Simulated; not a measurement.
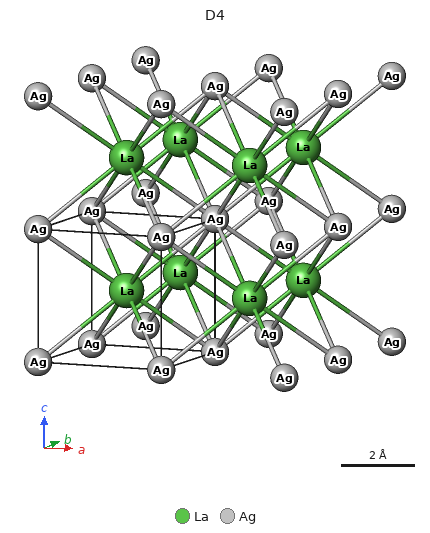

A crystal of LaAg (set up in Pm-3m), relaxed (cell and atoms) with several dispersion corrections. The picture shows the result with D4. Style: ball-and-stick. Shown: the cell of the calculation, repeated 2 × 2 × 2 with one cell outlined, slightly off an axis.

Computed with an electronic-structure code: PBEsol, built-in PAW. Set-up: plane-wave cutoff 420 eV; k-point mesh 7 × 7 × 7; occupations fermi-dirac; smearing width 0.05 eV; no spin polarisation; cell and atoms relaxed; force threshold 0.01 eV/Å.

| dispersion correction | volume (Å³/atom) | a (Å) |
| --- | --- | --- |
| D4 | 25.785 | 3.722 |
| none | 26.399 | 3.751 |
| D3(BJ)-ATM | 25.159 | 3.692 |
| D3(BJ) | ? | ? |

> Estimate the missing row from the others, and compare with the calculation.

With D3(BJ) the volume is the smallest of the series, below D3(BJ)-ATM (25.159). The calculation gives 24.944 Å³/atom (a = 3.681 Å). In order of volume: D3(BJ) < D3(BJ)-ATM < D4 < none; the spread is 5.8 %.

Each member starts from this one structure; whether another phase lies lower wasn't checked.

Run times: 4 timed runs behind this (inputs of 2 atoms) took 2 to 2.5 s of wall time each, on 2 threads of Intel Xeon 6975P-C (Granite Rapids). Of these: PBEsol cell relaxation, 2 s; PBEsol+D4 cell relaxation, 2.1 s; PBEsol+D3(BJ) cell relaxation, 2.4 s. Each time covers all that its run computed. The hosts were shared with other jobs. The program was a development build.
